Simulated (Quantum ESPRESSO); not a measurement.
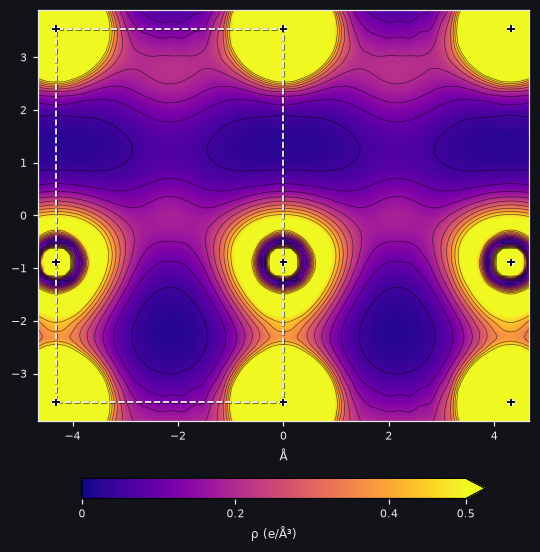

The valence pseudo-density on a plane through atoms (crosses mark nuclei in the plane).

Computed with Kohn-Sham DFT of a periodic cell, PBEsol, GBRV 1.5 PBEsol (Quantum ESPRESSO 7.5).

Candidates:
A. BN, a = 2.50 Å, b = 2.50 Å, c = 10.12 Å, α = 90.00°, β = 90.00°, γ = 120.00°. Space group R3m; a cell that goes back to a database of computed crystals (as listed there, or changed since), not necessarily the ambient phase.
B. InAs, a = 4.31 Å, b = 4.31 Å, c = 7.09 Å, α = 90.00°, β = 90.00°, γ = 120.00°. Space group P6₃mc; a cell that goes back to a database of computed crystals (as listed there, or changed since), not necessarily the ambient phase.
C. Ge, a = 4.00 Å, b = 4.00 Å, c = 6.60 Å, α = 90.00°, β = 90.00°, γ = 120.00°. Space group P6₃/mmc; a cell that goes back to a database of computed crystals (as listed there, or changed since), not necessarily the ambient phase.

Which candidate gave the map?

Candidate B: InAs on the (010) plane of the conventional cell, which holds In and As. In–As (2.65 Å): the density is about 0.4 e/Å³ at the midpoint.

Cost: 3 timed runs behind this (PBEsol single point; inputs of 2 to 4 atoms) took 16 to 55 s of wall time each, on 2 MPI ranks of various AMD EPYC and Arm Neoverse processors. The hosts were shared with other jobs, which can slow a run.
